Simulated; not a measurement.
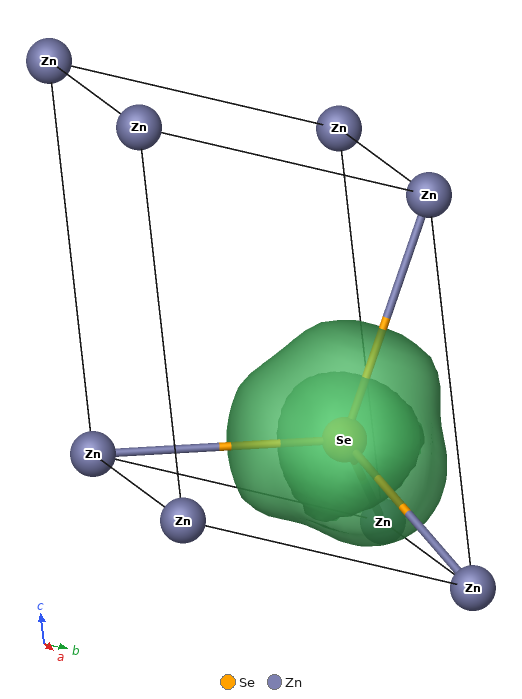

Figure 1: ZnSe. Isosurface of the ELF at 0.75 (green), seen slightly off an axis. Only the valence region is drawn (cores and ρ < 0.01 e/Å³ removed). Sticks mark near contacts.

Space group P1; changed on purpose from its base cell (cell strained at random at fixed volume); computed pressure about 6 GPa in this cell; the program warned that no starting moments were given; spin-polarised, but the moments vanished.

Level of theory: Kohn-Sham DFT of a periodic cell, BLYP, built-in PAW.

In a PAW calculation such maps are meaningful between the atoms, not at the nuclei.

```
Se Zn
1.0
     0.00289   -2.83227   -2.76075
     2.80775   -0.02840    2.78625
    -2.84168   -0.05654    2.82018
Se Zn
1 1
Direct
  0.50000 0.75000 0.25000
  0.00000 0.00000 0.00000
```

Where are the electrons localised?

The surface consists of one region wrapped around Se (its valence shell), counted in one cell of 2 atoms. Regions shared between cells count once. Along the contacts the grid gives the following. Zn–Se (2.43 Å): the ELF is about 0.60 at the midpoint. Zn–Se (2.50 Å): the ELF is about 0.60 at the midpoint.

Does the calculation make it a metal, or give it a gap?

It is gapped, with a Kohn–Sham gap of 1.2 eV on the k-point mesh, an upper bound to the gap of this method.

The run behind this (2 atoms in its input) took 22 s of wall time on 2 threads of Arm Neoverse V1. The host was shared, and the program was a development build.
